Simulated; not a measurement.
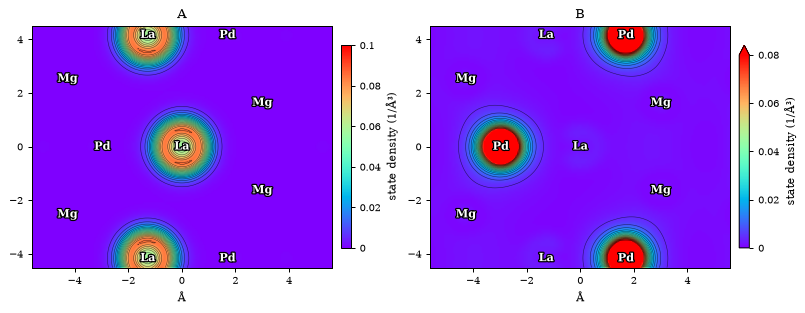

LaMg₂Pd: densities of the states in two energy windows, on the (100) plane of the conventional cell.

Space group Cmcm. The cell comes from a database of computed structures, not from a measurement.

Method: DFT PBE, scalar-relativistic, plane waves, PAW.

In a PAW calculation such maps are meaningful between the atoms, not at the nuclei.

Question: The windows, about the Fermi level, are −16.77 to −16.43 eV and −4.0 to −2.0 eV. Which panel shows which?

Answer: Panel A: −16.77 to −16.43 eV, a separate group of bands (semicore or deep states), mainly La 5p (over 95 %).
Panel B: −4.0 to −2.0 eV, the middle third of the occupied valence band, mainly Pd 4d (80 %) and La 5d (10 %).
The characters are Löwdin shares on a minimal set of atomic orbitals.

Time and hardware: of two timed runs behind this (inputs of 8 atoms), the shorter took 88 s of wall time and the longer 1.9 min, on 2 threads of Arm Neoverse N1. The hosts were shared with other jobs. The program was a development build.
